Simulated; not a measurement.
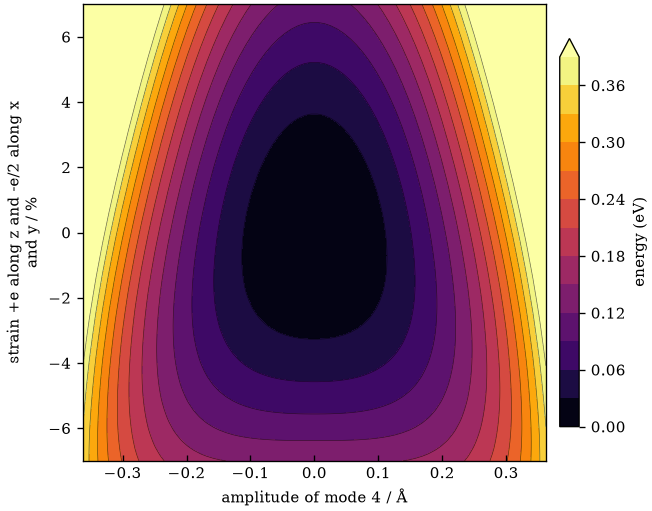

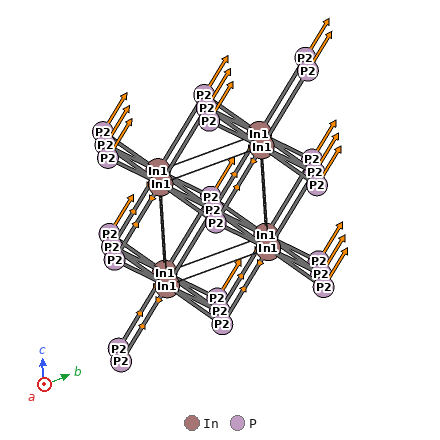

Energy landscape of InP (Fm-3m, No. 225; 2 atoms in the cell). The energy is mapped over a normal mode and a strain (zone-centre modes of the 2-atom cell of this scan) (x, y and z along the cube axes). The first coordinate is: amplitude of mode 4 (178 cm⁻¹), largest displacement in the unstrained cell; the second: strain +e along z and -e/2 along x and y. Nothing is relaxed (the pattern is fixed in fractional coordinates). Grid: 7 × 7 points; 28 points were computed and 21 follow by symmetry. Points are written as (first, second). All energies are given in eV per cell relative to the lowest grid point. Theory: DFT LDA, scalar-relativistic, plane waves, PAW. Settings: cutoff 420 eV, k-mesh 14×14×14, gaussian smearing 0.15 eV, no spin polarisation.

The picture shows filled contours, one colour for all values above the top of the scale. Between grid points the surface is interpolated. The second picture is the structure at the lowest point

**Where are the wells?**

The lowest grid point is at (0.000 Å, 0.00 %). It is the only kind of minimum in the scanned range. The highest grid point, (−0.362 Å, 7.00 %), lies 0.93 eV above the lowest.

Each point was launched as `dft run input.yaml --threads 1 --pin off --max-ram 2048MiB --backend cpu --events-out ev --progress --plain --runs-dir out`. The whole map (28 points run) took 15 min on 1 thread of Arm Neoverse N1, with other jobs on the host.

PAW datasets: the set soft_1.
